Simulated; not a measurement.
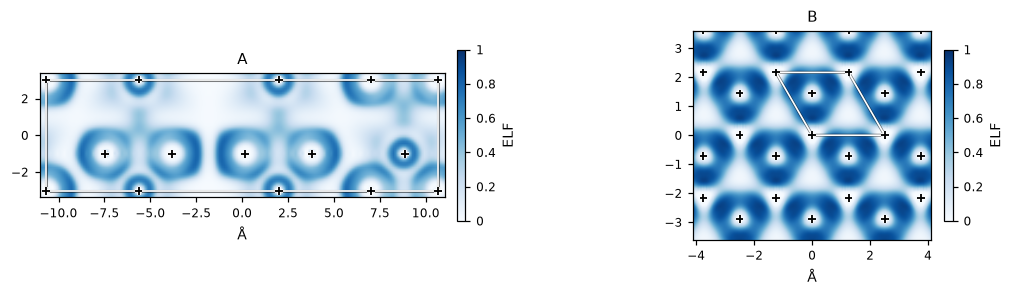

The electron localisation function of 2 systems, each on a plane through atoms (crosses mark nuclei in the plane).

The calculation used an electronic-structure code, DFT PBE+D3(BJ), scalar-relativistic, plane waves, PAW.

System 1: Te$_{2}$W, the (110) plane of the conventional cell. Space group P-6m2; a cell that goes back to a database of computed crystals (as listed there, or changed since), not necessarily the ambient phase.

```xyz
9
Lattice="3.4997 0.0000 0.0000 -1.7499 3.0309 0.0000 0.0000 0.0000 21.3560" Properties=species:S:1:pos:R:3 pbc="T T T"
Te    0.0000    0.0000    1.8255
Te    0.0000    2.0206   12.6654
Te    0.0000    2.0206    5.0381
Te    0.0000    2.0206   16.3179
Te    0.0000    2.0206    8.6906
Te    0.0000    0.0000   19.5305
W     0.0000    0.0000   14.4911
W     0.0000    0.0000    6.8649
W     0.0000    2.0206    0.0000
```

System 2: BN, the (001) plane of the conventional cell. Space group P-3m1.

```
B N
1.0
     1.25200   -2.16852    0.00000
     1.25200    2.16852    0.00000
     0.00000    0.00000   14.82240
B N
4 4
Direct
  0.66667 0.33333 0.33705
  0.66667 0.33333 0.88765
  0.33333 0.66667 0.66295
  0.33333 0.66667 0.11235
  0.66667 0.33333 0.66295
  0.66667 0.33333 0.11235
  0.33333 0.66667 0.33705
  0.33333 0.66667 0.88765
```

**Match each panel to its system.**

Panel A is system 1, Te$_{2}$W: the plane holds Te and W. Te–W (2.72 Å): the ELF is about 0.60 at the midpoint. Panel B is system 2, BN: the plane holds B and N. B–N (1.45 Å): the ELF peaks at about 0.95 between the atoms, as expected for a shared but strongly polarised pair.

Wall time of the runs: PBE+D3(BJ) single point (8 atoms), 0.95 s on 2 threads of AMD EPYC 9R45 (Zen 5); PBE+D3(BJ) cell relaxation (9 atoms), 1.7 min on 4 threads of Intel Xeon Platinum 8259CL (Skylake/Cascade Lake). Launch command of the longer: `dft run input.yaml --threads 4 --pin off --max-ram 10240MiB --backend cpu --events-out ev --progress --plain --runs-dir out`. Each time covers all that its run computed. The hosts were shared, and the program was a development build.
